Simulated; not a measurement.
SrC2: several calculations on one system

**1. Relaxation**

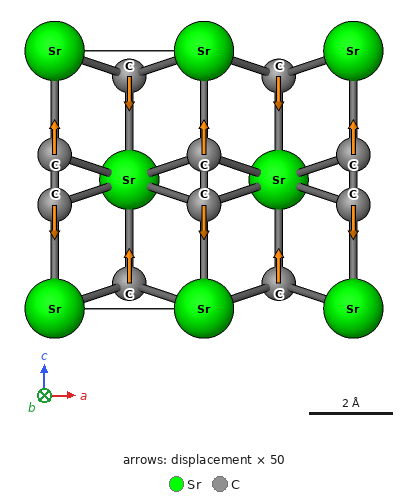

A relaxation of solid SrC$_{2}$ (set up in I4/mmm). The starting structure is drawn; orange arrows show the displacements (the part carried along by the change of the cell is left out), 50 times their true length.

Style: ball-and-stick. Shown: the conventional cell (2 times the calculation's cell), repeated 2 × 1 × 1 with one cell outlined, along the b axis. Lengths and directions refer to the drawn axes.

Case: relaxed at 50 GPa.

Level of theory: DFT r2SCAN, scalar-relativistic, plane waves, PAW. Settings: plane-wave cutoff 500 eV; k-point mesh 10 × 10 × 10; occupations gaussian; smearing width 0.02 eV; target pressure 50 GPa; no spin polarisation; cell and atoms relaxed; force threshold 0.008 eV/Å; at most 50 steps.

> Which element moves most?

Carbon: up to 0.017 Å, against 0.000 Å for strontium.

> What did the optimiser do to the structure, and how much energy did it gain?

The largest moves relative to the cell, 0.017 Å, are those of C atoms. Sr stays in place. The volume changes by −5.4 %, with a = b 3.601 → 3.518 Å (−2.3 %), c 6.212 → 6.155 Å (−0.9 %). Among the contacts that change: Sr–Sr 3.601 → 3.518 Å, C–Sr 2.617 → 2.563 Å, C–Sr 2.503 → 2.463 Å, C–C 1.206 → 1.229 Å. The space group stays I4/mmm (No. 139). The energy rises by 0.563 eV per cell of the calculation in 2 accepted moves (4 points after the start). With the target pressure of 50 GPa, the enthalpy E + pV changes by −0.117 eV per cell of the calculation. Largest force component: 2.5 eV/Å at the start, 0.0069 eV/Å at the end. The pressure goes from 41.97 to 50.02 GPa. The line search rejected the trial step at point 1 of the run, counted from 0. At 1 point the geometry stayed and the basis and grid were re-selected for the new cell (energy shift of 0.6 meV per cell of the calculation at most each time).

**2. Relaxation**

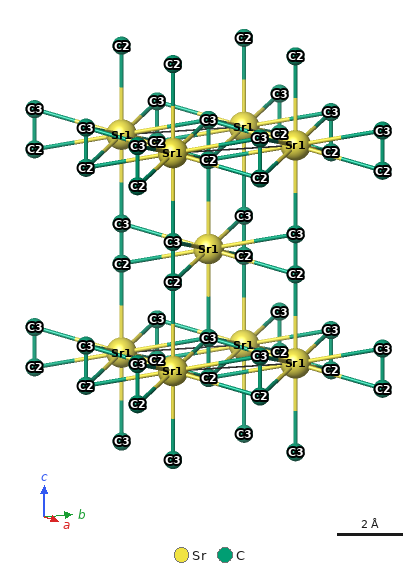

This is the input geometry for a relaxation of solid SrC2 (set up in I4/mmm). The picture is a ball-and-stick view of the conventional cell (2 times the calculation's cell), seen slightly off an axis. Lengths and directions refer to the drawn axes.

Case: relaxed at -1 GPa.

All numbers below come from DFT r2SCAN, scalar-relativistic, plane waves, PAW.

Input file:
```yaml
crystal:
  lattice:
    - [-2.057176944, 2.057176944, 3.4139271607]
    - [2.057176944, -2.057176944, 3.4139271607]
    - [2.057176944, 2.057176944, -3.4139271607]
  atoms:
    - { symbol: Sr, position: [0.0, 0.0, 0.0] }
    - { symbol: C, position: [0.4079580041, 0.4079580041, 0.0] }
    - { symbol: C, position: [0.5920419959, 0.5920419959, 0.0] }
basis:
  ecutwfc: 500
kpoints:
  mp_grid: { grid: [10, 10, 10] }
hamiltonian:
  xc: r2scan
scf:
  occupations: { method: gaussian, width: 0.02 }
output:
  forces: true
  stress: true
  eigenvalues: true
relax:
  adjacent_minimum: "off"
  f_tol: 0.008
  max_steps: 50
  cell: { stress_tol: 0.08, p_target: -1.0 }
```

### Predict the outcome.

Over 3 accepted moves (5 points after the start) the energy rises by 2.4 meV per cell of the calculation. With the target pressure of -1 GPa, the enthalpy E + pV changes by −1.5 meV per cell of the calculation. The largest force component goes from 0.28 to under 0.0001 eV/Å. Pressure: −0.80 GPa at the start and −1.00 GPa at the end. The line search rejected the trial step at point 1 of the run, counted from 0. At 1 point the geometry stayed and the basis and grid were re-selected for the new cell (energy shift of 0.1 meV per cell of the calculation at most each time). No atom moves by more than 0.005 Å relative to the cell. The drawn cell changes as follows: a = b 4.114 → 4.135 Å (+0.5 %), c 6.828 → 6.834 Å (+0.1 %); the volume changes by +1.1 %. Among the contacts that change: Sr1–C2 2.976 → 2.990 Å, Sr1–C2 (another image) 2.785 → 2.790 Å. The space group stays I4/mmm (No. 139).

**3. A change**

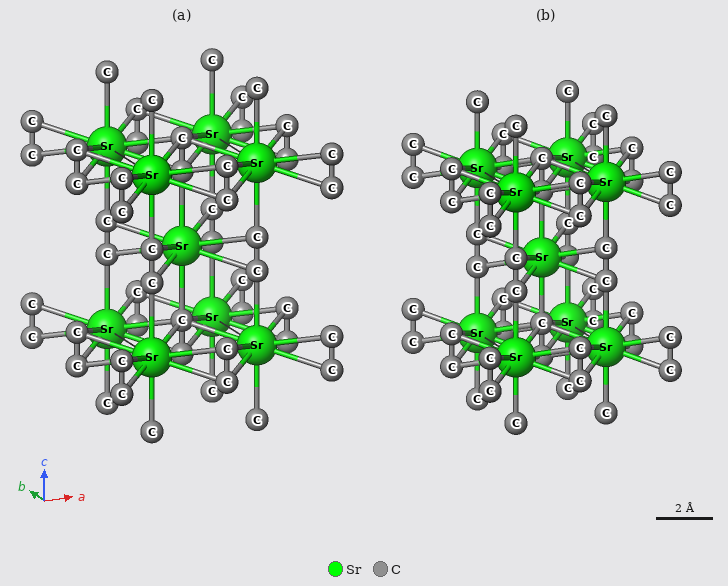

Left: a crystal of SrC2 (set up in I4/mmm). Right: the same structure after one change, at the same scale. A ball-and-stick model of the conventional cell (2 times the calculation's cell), seen slightly off an axis. Lengths and directions refer to the drawn axes.

Level of theory: DFT r2SCAN, scalar-relativistic, plane waves, PAW. Settings: plane-wave cutoff 500 eV; k-point mesh 10 × 10 × 10; occupations gaussian; smearing width 0.02 eV; no spin polarisation.

The crystal is put under a hydrostatic pressure of 50 GPa. Cell and atoms are relaxed at that pressure.

And its effect?

It costs 695 meV per atom. Pressure: 0.0 GPa before, 50.0 GPa after. The drawn cell changes as follows: a = b 4.101 → 3.518 Å (−14.2 %), c 6.806 → 6.155 Å (−9.6 %); the volume changes by −33.4 %. The largest moves relative to the cell, 0.048 Å, are those of C atoms. Sr stays in place. Near-neighbour distances before and after: C–Sr 2.967 → 2.563 Å, C–Sr 2.776 → 2.463 Å, C–C 1.253 → 1.229 Å. The space group stays I4/mmm (No. 139).

Cost: 3 of the runs behind this (inputs of 3 atoms) needed 34 to 65 s of wall time each, on one thread of Intel Xeon Platinum 8488C (Sapphire Rapids), where recorded. For example: r2SCAN cell relaxation, 42 s. Some hosts were shared with other jobs. The program was a development build.
